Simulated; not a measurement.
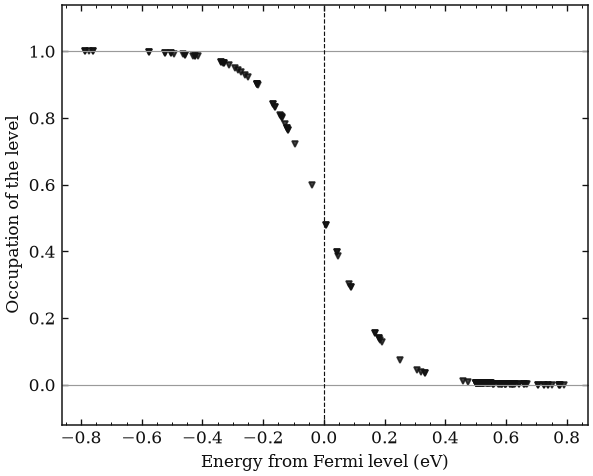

Occupations of the one-electron levels of the k mesh against their energy, from a run on TbHg, space group Pm-3m, 4 atoms in the cell, with the program.

**Which smearing scheme was used (Fermi-Dirac, Gaussian, Methfessel-Paxton or cold), and about what width?**

Fermi-Dirac smearing with a width of 0.1 eV. The occupations stay between 0 and 1 and have long exponential tails; the slope at the Fermi level is 1/(4 × width).

The run behind this (4 atoms in its input) needed 46 s of wall time on one thread of Intel Xeon Platinum 8375C (Ice Lake), with a peak memory of 0.55 GiB. The host was shared, and the program was a development build.
